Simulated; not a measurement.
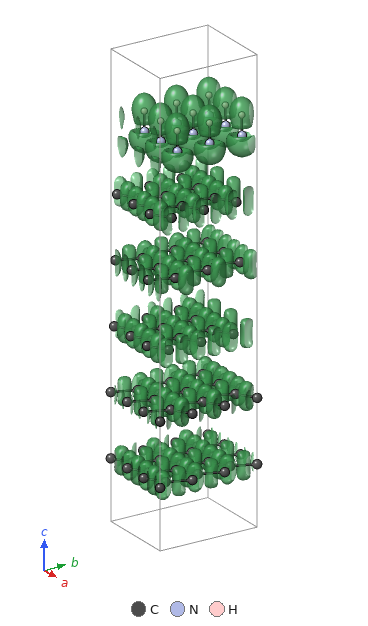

The picture shows: HC10N (slab). Isosurface of the ELF at 0.75 (green), seen slightly off an axis. Core shells and regions of very low density are left out. Sticks mark near contacts.

The SCF solution may not be the lowest one.

All numbers below come from DFT PBE+D3(BJ), scalar-relativistic, plane waves, PAW.

Core electrons are frozen (PAW), and the valence fields are smoothed inside the atomic spheres.

The calculation's input:

```
crystal:
  lattice:
    - [2.4649796647, 0.0, 0.0]
    - [-1.2324898324, 2.1347350095, 0.0]
    - [0.0, 0.0, 33.4768652785]
  atoms:
    - { symbol: C, position: [0.0, 0.0, 0.2539066954] }
    - { symbol: C, position: [0.6666666667, 0.3333333333, 0.2539066884] }
    - { symbol: C, position: [0.0, 0.0, 0.3545498181] }
    - { symbol: C, position: [0.3333333333, 0.6666666667, 0.3545498111] }
    - { symbol: C, position: [0.0, 0.0, 0.4551929409] }
    - { symbol: C, position: [0.6666666667, 0.3333333333, 0.4551929338] }
    - { symbol: C, position: [0.0, 0.0, 0.5558360636] }
    - { symbol: C, position: [0.3333333333, 0.6666666667, 0.5558360566] }
    - { symbol: C, position: [0.0, 0.0, 0.6564791863] }
    - { symbol: C, position: [0.6666666667, 0.3333333333, 0.6564791793] }
    - { symbol: "N", position: [0.0, 0.0, 0.7006888215] }
    - { symbol: H, position: [-0.0253624676, 0.0654257585, 0.7305601966] }
basis:
  ecutwfc: 420
kpoints:
  mp_grid: { grid: [12, 12, 1] }
hamiltonian:
  xc: pbe
  dispersion: d3bj
scf:
  occupations: { method: gaussian, width: 0.1 }
output:
  forces: true
  eigenvalues: true
  write_density: true
  write_potential: true
  elf: true
  volumetric_format: npy
relax:
  adjacent_minimum: "off"
  f_tol: 0.03
  max_steps: 70
  constraints: [{ sites: [0, 1, 2, 3] }]
efield:
  axis: 3
  dipole_correction: true
  ramp_width: 0.04
```

Command:

```sh
dft run input.yaml --threads 4 --pin off --max-ram 10240MiB --backend cpu --events-out ev --progress --plain --runs-dir out
```

The fields are those of the run's last geometry, not of the input's.

Identify the bonds, lone pairs and shells in this picture.

The surface consists of 15 regions between bonded C–C atoms, one region around a hydrogen nucleus and one lobe on N, pointing away from the bonds (lone pairs), counted in one cell of 12 atoms. Counts are for one cell; the picture repeats the cell along the surface.

Values along some short contacts:
N–H (1.05 Å): the ELF climbs to about 1 towards the hydrogen, as it does in any bond to H; an ordinary covalent bond to hydrogen. C–C (1.42 Å): the ELF peaks at about 0.95 between the atoms.

Cost: the PBE+D3(BJ) relaxation behind this (12 atoms in its input) took 9.7 min of wall time on 4 threads of Intel Xeon Platinum 8259CL (Skylake/Cascade Lake), with a peak memory of 0.8 GiB. The host was shared, so the time is rough. The program was a development build.
